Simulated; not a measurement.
# Single-point calculation, with input and output: CuO (part 1 of 2)

The run: single-point calculation of CuO (Cc, 8 atoms in the cell). Method and program: DFT PBE+U, scalar-relativistic, plane waves, PAW, Ueff = 7 eV on Cu atom 1 d; Ueff = 7 eV on Cu atom 2 d; Ueff = 7 eV on Cu atom 5 d; Ueff = 7 eV on Cu atom 6 d, spin-polarised.

The structure derives from an entry of the Crystallography Open Database. It belongs to a series of runs on one base structure; here: from atoms, default search. Figures and captions count atoms from 1; the log counts them from 0 in places.

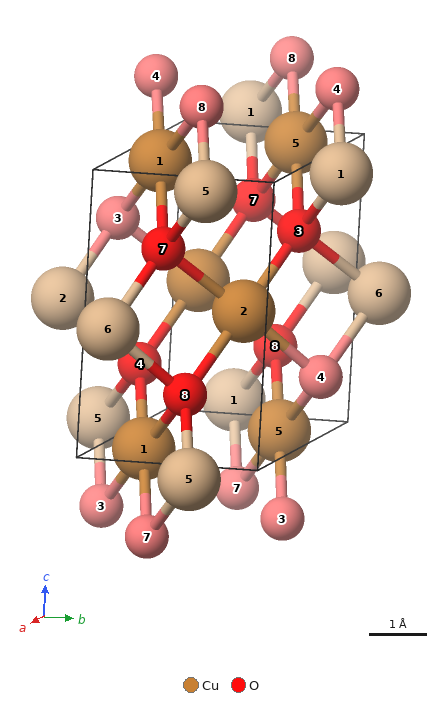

Figure 1. The structure as given in the input (ball-and-stick view of the cell of the calculation, set on other vectors, seen slightly off an axis; neighbours outside the cell are drawn fainter; atoms are numbered from 1 in the order of the input).

Key numbers:

- outcome: converged
- space group (tolerance 0.01 Å): Cc (9)
- electrons treated: 100
- free energy: −28759.7345 eV
- Fermi energy: 11.959 eV
- gap on the k-point mesh: 0.99 eV
- net moment of the cell: 0.00 μB
- integrated absolute moment: 3.10 μB
- pressure: 8.68 GPa
- largest force (length of the vector): 0.911 eV/Å
- hardware: 4 threads of Arm Neoverse V1, 24 GiB of memory available, shared host
- wall time: 26 s (CPU time 100 s)
- peak memory: 0.75 GiB

Remarks:

The cell is under a pressure of 8.7 GPa at this level, so it is not at its volume of zero pressure.

The input:
```yaml
crystal:
  lattice:
    - [4.68929952, 0.0, 0.0]
    - [4.68929952, 3.42679964, 0.0]
    - [-0.86054991, 0.0, 5.05943948]
  atoms:
    - { symbol: Cu, position: [0.0032, 0.2468, 0.0], spin: 1.0 }
    - { symbol: Cu, position: [0.4968, 0.7532, 0.5], spin: 1.0 }
    - { symbol: O, position: [0.5714, 0.9171, 0.2537] }
    - { symbol: O, position: [0.4056, 0.0829, 0.7537] }
    - { symbol: Cu, position: [0.0032, 0.7468, 0.0], spin: -1.0 }
    - { symbol: Cu, position: [0.4968, 0.2532, 0.5], spin: -1.0 }
    - { symbol: O, position: [0.5714, 0.4171, 0.2537] }
    - { symbol: O, position: [0.4056, 0.5829, 0.7537] }
basis:
  ecutwfc: 420
  ecutrho_ratio: 4
kpoints:
  mp_grid: { grid: [7, 7, 4] }
hamiltonian:
  xc: pbe
  hubbard:
    sites:
      - { site: 0, l: d, u_eff: 7.0 }
      - { site: 1, l: d, u_eff: 7.0 }
      - { site: 4, l: d, u_eff: 7.0 }
      - { site: 5, l: d, u_eff: 7.0 }
scf:
  occupations: { method: gaussian, width: 0.05 }
output:
  forces: true
  stress: true
  eigenvalues: true
  populations: true
  hubbard:
    sites:
      - { site: 0, l: d }
      - { site: 1, l: d }
      - { site: 4, l: d }
      - { site: 5, l: d }
  write_density: true
  write_potential: true
  elf: true
  volumetric_format: npy
magnetization:
  spin_polarized: true
```

Launched with:
```bash
dft run input.yaml --threads 4 --pin off --max-ram 6144MiB --backend cpu --events-out ev --progress --plain --runs-dir out
```

What the program printed:
```
Cu: projections on atomic orbitals take those of the free atom [Ne] 3s2 3p6 3d10 4s1, of charge +0.00 (hamiltonian.pseudopotentials.projection_atoms); the dataset's partial waves leave at most 2.0e-6 of an orbital's norm unspanned inside its sphere
O: projections on atomic orbitals take those of the free atom [He] 2s2 2p4, of charge +0.00 (hamiltonian.pseudopotentials.projection_atoms); the dataset's partial waves leave at most 1.9e-8 of an orbital's norm unspanned inside its sphere
Engine: dft, aarch64-unknown-linux-gnu
Pseudopotentials: kind: paw
Pseudopotential: Cu, paw, valence charge 19, recommended cutoff 420 eV (normal), Cu.paw
Pseudopotential: O, paw, valence charge 6, recommended cutoff 420 eV (normal), O.paw
Functional definition: PBE
  parameter kappa = 0.804
  parameter beta = 0.06672455060314922
  exchange = pbe_x(kappa = kappa, mu = beta*pi^2/3)
  correlation = pbe_c(beta = beta)
Crystal: 8 atoms, lattice volume = 81.302 Å³
Basis set: ecut = 420 eV, 1595 PW (Γ), exchange–correlation on 64×80×72 points (8 copies of the dense FFT grid, shifted against one another)
Bands: 63, of which v1, the nominal top of the filled ones, is band 50 counted from 1 (49 counted from 0)
Symmetry: 2 space group operations
Space group: Pc (ITA 7), of the structure as read, at distance tolerance 4.3e-5 Å
Magnetic group: BNS 7.30 (UNI 37), of the structure as read, at distance tolerance 4.3e-5 Å
k-points: 60 of 196 (time reversal used)
Non-local potential: Cu, projectors of the file, l = 0: 3, l = 1: 2, l = 2: 3, l = 3: 1
Non-local potential: O, projectors of the file, l = 0: 2, l = 1: 2, l = 2: 1
PAW form: soft (Blöchl's): semilocal exchange-correlation on the pseudo side does not see the compensation charge
PAW one-centre angular grid: Cu, 590 points (default); XC on 64 Gauss nodes
PAW one-centre angular grid: O, 110 points (default); XC on 64 Gauss nodes
Initial density: superposition of atomic densities (chi_scale 0.1, normalization cell, long waves kept (reshape's long-wave potential 0.00 eV rms))
Starting moments: Σ|m| = 4 μB on 4 of 8 sites
Starting magnetic order: antiferromagnet; a translation exchanges its spin sublattices: spin-degenerate at every k-point
Initial wavefunctions: pseudopotential atomic-orbital guess
Functional: x = pbe(κ = 0.804, μ = 0.2195149727645171), c = pbe(β = 0.06672455060314922)
SCF iter   1: F=—  HF=-28757.690440 eV  |F-HF|=—  |Δ(HF+E_count)|=         —  Δρ=9.87e-2 (↑9.87e-2 ↓9.87e-2)  dr2=4.14e0  dr2_m=5.88e0  M=0.000 μB ∫|m|=0.914 μB  β_m=0.30  ethr=3.10e-3  ⟨swp⟩=5.0  Hψ=12072  notcnv=0  defer=52
preconditioner: auto → Kerker (q_TF=auto, 2.824 Å⁻¹)  [metal: Δε(μ)=0.031 eV  Ē_g=14.452 eV  σ=0.050 eV  W_gap=0.32  n_scr=34 (ndim 8)  ℏωp=34.0 eV  f_vac=0.000  D(μ)=3.07/eV (n_scr^D=24)]
spin=Collinear: Kerker preconditioning applied to the charge; magnetization (m = ρ↑ − ρ↓) channel mixes plain (no charge-response kernel on spin).
SCF iter   2: F=—  HF=-28757.667496 eV  |F-HF|=—  |Δ(HF+E_count)|=   2.29e-2  Δρ=5.76e-2 (↑5.76e-2 ↓5.76e-2)  dr2=2.75e-1  dr2_m=2.22e0  M=0.000 μB ∫|m|=1.242 μB  β_m=0.30  ethr=3.10e-3  ⟨swp⟩=2.0  Hψ=5922  notcnv=0  defer=408
SCF iter   3: F=—  HF=-28758.206805 eV  |F-HF|=—  |Δ(HF+E_count)|=   5.39e-1  Δρ=3.71e-2 (↑3.71e-2 ↓3.71e-2)  dr2=1.51e-1  dr2_m=8.80e-1  M=0.000 μB ∫|m|=1.445 μB  β_m=0.30  ethr=2.75e-4  ⟨swp⟩=2.0  Hψ=5908  notcnv=0  defer=402
SCF iter   4: F=—  HF=-28758.694226 eV  |F-HF|=—  |Δ(HF+E_count)|=   4.87e-1  Δρ=2.01e-2 (↑2.01e-2 ↓2.01e-2)  dr2=3.77e-2  dr2_m=2.87e-1  M=0.000 μB ∫|m|=1.682 μB  β_m=0.30  ethr=1.51e-4  ⟨swp⟩=2.8  Hψ=6951  notcnv=0  defer=396
SCF iter   5: F=—  HF=-28758.913911 eV  |F-HF|=—  |Δ(HF+E_count)|=   2.20e-1  Δρ=1.21e-2 (↑1.21e-2 ↓1.21e-2)  dr2=1.30e-1  dr2_m=7.35e-2  M=0.000 μB ∫|m|=1.986 μB  β_m=1.00  ethr=3.77e-5  ⟨swp⟩=2.1  Hψ=5906  notcnv=0  defer=396
SCF iter   6: F=—  HF=-28759.065561 eV  |F-HF|=—  |Δ(HF+E_count)|=   1.52e-1  Δρ=5.35e-3 (↑5.35e-3 ↓5.35e-3)  dr2=1.13e-2  dr2_m=1.46e-2  M=0.000 μB ∫|m|=2.208 μB  β_m=1.00  ethr=3.77e-5  ⟨swp⟩=2.0  Hψ=7015  notcnv=0  defer=396
SCF iter   7: F=—  HF=-28759.200151 eV  |F-HF|=—  |Δ(HF+E_count)|=   1.35e-1  Δρ=5.30e-3 (↑5.30e-3 ↓5.30e-3)  dr2=3.38e-3  dr2_m=1.98e-2  M=0.000 μB ∫|m|=2.410 μB  β_m=1.00  ethr=1.13e-5  ⟨swp⟩=2.0  Hψ=7277  notcnv=0  defer=396
SCF iter   8: F=—  HF=-28759.328830 eV  |F-HF|=—  |Δ(HF+E_count)|=   1.29e-1  Δρ=7.94e-3 (↑7.94e-3 ↓7.94e-3)  dr2=8.02e-2  dr2_m=2.45e-2  M=0.000 μB ∫|m|=2.599 μB  β_m=1.00  ethr=3.38e-6  ⟨swp⟩=2.0  Hψ=6422  notcnv=0  defer=396
SCF iter   9: F=—  HF=-28759.486984 eV  |F-HF|=—  |Δ(HF+E_count)|=   1.58e-1  Δρ=1.36e-2 (↑1.36e-2 ↓1.36e-2)  dr2=3.74e-1  dr2_m=3.00e-2  M=0.000 μB ∫|m|=2.787 μB  β_m=1.00  ethr=3.38e-6  ⟨swp⟩=2.0  Hψ=6447  notcnv=0  defer=396
SCF iter  10: F=—  HF=-28759.596834 eV  |F-HF|=—  |Δ(HF+E_count)|=   1.10e-1  Δρ=1.45e-2 (↑1.45e-2 ↓1.45e-2)  dr2=4.89e-1  dr2_m=1.34e-2  M=0.000 μB ∫|m|=2.908 μB  β_m=1.00  ethr=3.38e-6  ⟨swp⟩=2.0  Hψ=6865  notcnv=0  defer=396
SCF iter  11: F=—  HF=-28759.675404 eV  |F-HF|=—  |Δ(HF+E_count)|=   7.86e-2  Δρ=1.47e-2 (↑1.47e-2 ↓1.47e-2)  dr2=5.19e-1  dr2_m=7.46e-3  M=0.000 μB ∫|m|=2.996 μB  β_m=1.00  ethr=3.38e-6  ⟨swp⟩=2.0  Hψ=6976  notcnv=0  defer=396
SCF iter  12: F=—  HF=-28759.695946 eV  |F-HF|=—  |Δ(HF+E_count)|=   2.05e-2  Δρ=1.15e-2 (↑1.15e-2 ↓1.15e-2)  dr2=3.26e-1  dr2_m=1.53e-3  M=0.000 μB ∫|m|=3.036 μB  β_m=0.30  ethr=3.38e-6  ⟨swp⟩=2.1  Hψ=7057  notcnv=0  defer=396
Mixer restart at iter 12: flushing history
spin-set hold released at iteration 12 (site moments contracting): the magnetisation degrees of freedom join the quasi-Newton model from the next iteration; the mixer history was flushed
SCF iter  13: F=—  HF=-28759.699259 eV  |F-HF|=—  |Δ(HF+E_count)|=   3.31e-3  Δρ=4.91e-3 (↑4.91e-3 ↓4.91e-3)  dr2=6.89e-2  dr2_m=3.21e-4  M=0.000 μB ∫|m|=3.028 μB  β_m=0.45  ethr=3.38e-6  ⟨swp⟩=2.6  Hψ=7488  notcnv=0  defer=402
SCF iter  14: F=—  HF=-28759.731963 eV  |F-HF|=—  |Δ(HF+E_count)|=   3.27e-2  Δρ=5.38e-3 (↑5.38e-3 ↓5.38e-3)  dr2=5.97e-2  dr2_m=5.41e-3  M=0.000 μB ∫|m|=3.094 μB  β_m=0.53  ethr=3.38e-6  ⟨swp⟩=2.0  Hψ=7276  notcnv=0  defer=408
SCF iter  15: F=—  HF=-28759.733566 eV  |F-HF|=—  |Δ(HF+E_count)|=   1.60e-3  Δρ=2.25e-3 (↑2.25e-3 ↓2.25e-3)  dr2=3.44e-3  dr2_m=2.95e-3  M=0.000 μB ∫|m|=3.139 μB  β_m=0.74  ethr=3.38e-6  ⟨swp⟩=2.8  Hψ=6935  notcnv=0  defer=408
SCF iter  16: F=—  HF=-28759.734157 eV  |F-HF|=—  |Δ(HF+E_count)|=   5.92e-4  Δρ=5.13e-4 (↑5.13e-4 ↓5.13e-4)  dr2=4.09e-4  dr2_m=1.05e-6  M=0.000 μB ∫|m|=3.140 μB  β_m=0.81  ethr=3.38e-6  ⟨swp⟩=2.0  Hψ=6067  notcnv=0  defer=406
SCF iter  17: F=—  HF=-28759.734476 eV  |F-HF|=—  |Δ(HF+E_count)|=   3.19e-4  Δρ=2.55e-4 (↑2.55e-4 ↓2.55e-4)  dr2=8.49e-5  dr2_m=3.56e-6  M=0.000 μB ∫|m|=3.131 μB  β_m=0.91  ethr=4.09e-7  ⟨swp⟩=2.0  Hψ=5448  notcnv=0  defer=406
SCF iter  18: F=—  HF=-28759.734491 eV  |F-HF|=—  |Δ(HF+E_count)|=   1.46e-5  Δρ=6.08e-5 (↑6.08e-5 ↓6.08e-5)  dr2=7.02e-6  dr2_m=6.43e-7  M=0.000 μB ∫|m|=3.132 μB  β_m=0.95  ethr=8.49e-8  ⟨swp⟩=2.0  Hψ=5099  notcnv=0  defer=406
SCF iter  19: F=—  HF=-28759.734494 eV  |F-HF|=—  |Δ(HF+E_count)|=   3.36e-6  Δρ=1.43e-5 (↑1.43e-5 ↓1.43e-5)  dr2=6.68e-7  dr2_m=6.82e-9  M=0.000 μB ∫|m|=3.132 μB  β_m=0.98  ethr=7.02e-9  ⟨swp⟩=2.0  Hψ=5205  notcnv=0  defer=406
SCF iter  20: F=—  HF=-28759.734495 eV  |F-HF|=—  |Δ(HF+E_count)|=   4.16e-7  Δρ=9.85e-6 (↑9.85e-6 ↓9.85e-6)  dr2=1.32e-7  dr2_m=3.05e-8  M=0.000 μB ∫|m|=3.132 μB  β_m=0.99  ethr=6.68e-10  ⟨swp⟩=2.0  Hψ=5153  notcnv=0  defer=406
SCF iter  21: F=-28759.734495 eV  HF=-28759.734495 eV  |F-HF|=5.93e-9  |Δ(HF+E_count)|=   7.71e-8  Δρ=1.76e-6 (↑1.76e-6 ↓1.76e-6)  dr2=3.43e-9  dr2_m=5.71e-10  M=0.000 μB ∫|m|=3.132 μB  ethr=1.00e-10  ⟨swp⟩=11.8  Hψ=23403  notcnv=0
SCF 1 converged in 21 iterations: F = -28759.734495 eV  dr2 = 3.43e-9
  greatest PAW one-centre occupation: 1.000 electrons in one spin orbital (limit 2), on the Cu atom at site 5 (counted from 0), in its partial waves of l = 0
```

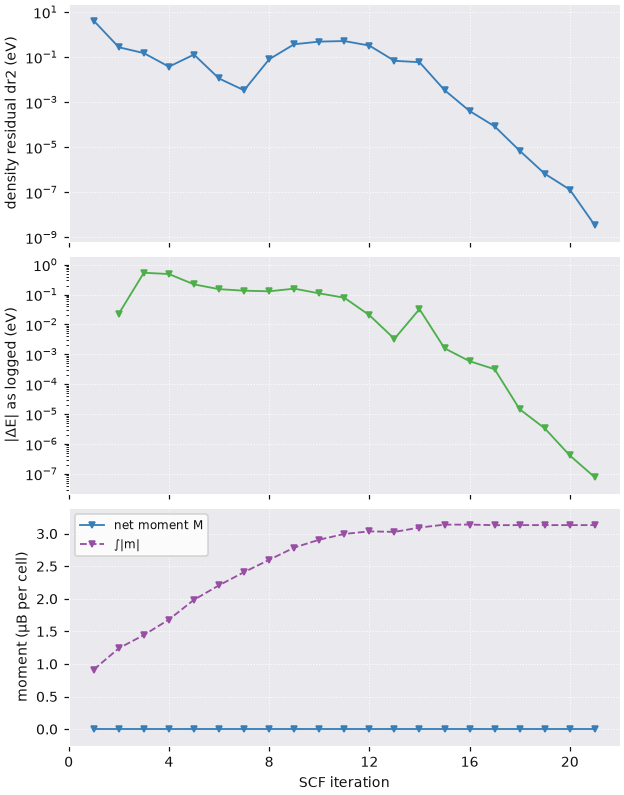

Figure 2. Convergence of the self-consistent field: density residual dr2, size of the energy change and magnetic moment against the SCF iteration. The residual falls unevenly and jumps up by a factor of two or more 3 times on the way down. The net moment stays at 0.0 μB per cell.

```
SCF converged after 21 iterations
Magnetization: 0.0000 μB (50.0000 up, 50.0000 down)
Absolute magnetization: 3.0996 μB (∫|ρ↑−ρ↓|, with the PAW one-centre terms)
Spin contamination: 1.7371 ħ² per cell (⟨S²⟩ above its minimum at these occupations)
Per-site moments (μB) at R_I (Å): [(0.5967908090965317, 0.7868001510206609), (0.5967908090965321, 0.786800151020661), (0.015427798594955418, 0.786800151020661), (0.015427798594955302, 0.7868001510206609), (-0.5967908090965317, 0.7868001510206609), (-0.5967908090965321, 0.786800151020661), (-0.015427798594955437, 0.786800151020661), (-0.015427798594955303, 0.7868001510206609)]
Free energy (F): -28759.734495 eV
Harris-Foulkes:  -28759.734495 eV  (|F-HF|=5.93e-9)
Internal energy: -28759.734495 eV  (E = F + TS)
E sigma→0 (E₀):  -28759.734495 eV
Fermi energy:    11.959213 eV
--- Per-component energies (eV) ---
  E_band       = -1844.570727
  E_kinetic    = 1886.732235
  E_local      = -19336.294643  (includes V_loc(G=0)·N_el)
  E_nonlocal   = 1753.727979
  E_hartree    = 8369.439646
  E_xc         = -647.931168
  E_vxc        = -831.763666  (∫ρ·V_xc dr)
  E_hubbard    = 4.229046  (on-site DFT+U / exact-exchange correction)
  E_vhub       = -122.674925  (the Hubbard potential's part of the band-sum identity)
  E_paw        = -7275.975726  (= ΣΔE_a)
  E_vpaw       = -1933.188067  (= ΣTr[D̂ρ^β])
  E_aug_tail   = 0.011092  (compensation charges beyond the density's cutoff)
  E_ewald      = -13513.672957
  E_smearing   = -0.000000  (= −TS)
  E_closure    = 0.000000  (closes the sum)
  Σ components = -28759.734495   (vs F -28759.734495, Δ=0.00e0)
--- Forces (eV/Å), atoms counted from 1 ---
  atom   1  Cu    -0.77524618     0.36887914     0.30573023
  atom   2  Cu    -0.77524618    -0.36887914     0.30573023
  atom   3  O      0.77524566     0.01262735    -0.30572988
  atom   4  O      0.77524566    -0.01262735    -0.30572988
  atom   5  Cu    -0.77524618     0.36887914     0.30573023
  atom   6  Cu    -0.77524618    -0.36887914     0.30573023
  atom   7  O      0.77524566     0.01262735    -0.30572988
  atom   8  O      0.77524566    -0.01262735    -0.30572988
  max |Σ_I F_I| component: 2.09e-6 eV/Å
```
